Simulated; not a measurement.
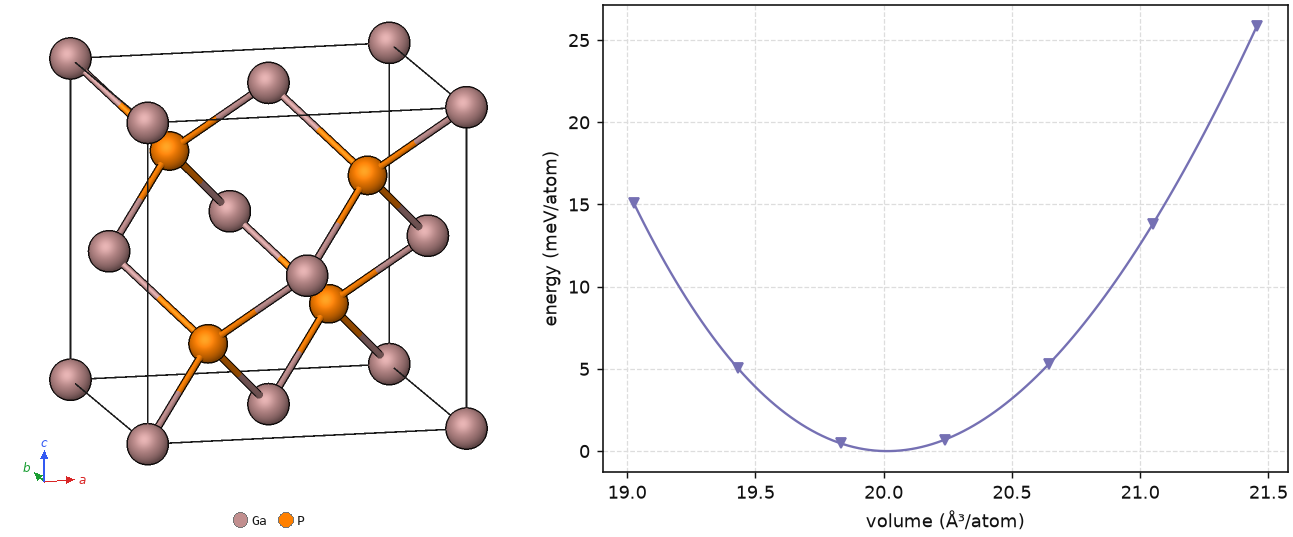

The picture above shows the energy against volume for GaP, space group F-43m (No. 216). The conventional cell is drawn beside the plot.

The given structure:
```xyz
2
Lattice="0.0000 2.7252 2.7252 2.7252 0.0000 2.7252 2.7252 2.7252 0.0000" Properties=species:S:1:pos:R:3 pbc="T T T"
Ga    0.0000    0.0000    0.0000
P     4.0879    4.0879    4.0879
```

How it was computed, with an electronic-structure code: plane-wave DFT, no spin polarisation; energies at scaled volumes of the given cell, shape and fractions fixed, counted from the fit's minimum, third-order Birch-Murnaghan fit. Level: r2SCAN with D4.

- k mesh: 8×8×8
- occupations: Fermi–Dirac
- smearing width: 0.05 eV
- potentials: built-in PAW
- wave cutoff: 500 eV
- density cutoff: 2000 eV

This calculation gives: equilibrium volume 20.01 Å³/atom and bulk modulus 90.5 GPa.

Now the level changes from r2SCAN with D4 to PBE with D4. The second calculation uses wave cutoff 420.0 eV. How do these quantities change?

The equilibrium volume hardly changes (20.01 and 20.05 Å³/atom) and the bulk modulus falls from 90.5 to 85.9 GPa (−5.1 %).

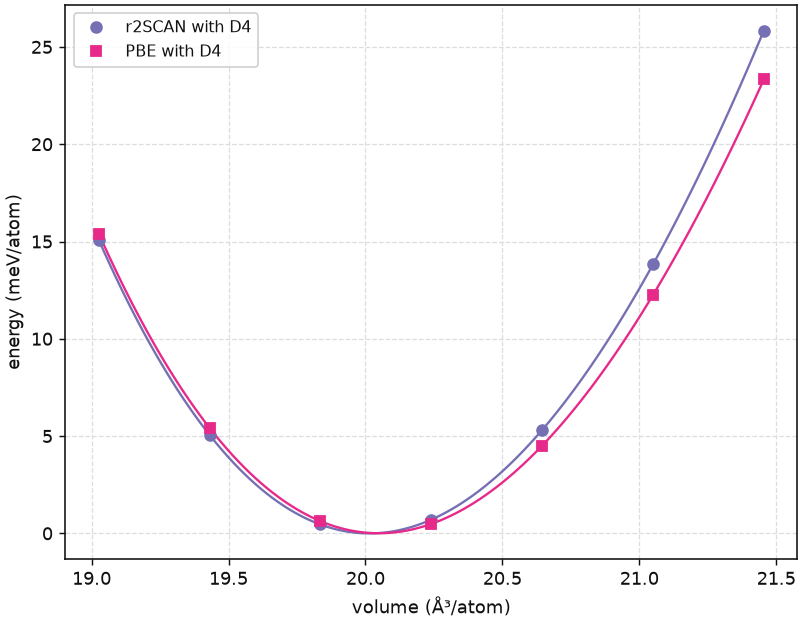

The two results together.

V0 and the bulk modulus come from third-order Birch–Murnaghan fits.

Wall time of the runs with 2 atoms in the input: PBE+D4 single point (7 runs), 0.89 to 0.92 s each; r2SCAN+D4 single point (7 runs), 1.9 to 2.1 s each; PBE+D4 equation of state, 6.3 s; r2SCAN+D4 equation of state, 14 s. They ran on 2 threads of Arm Neoverse V2. The times give a sense of scale, and aren't a controlled comparison. The hosts were shared, so the times are rough. The program was a development build.
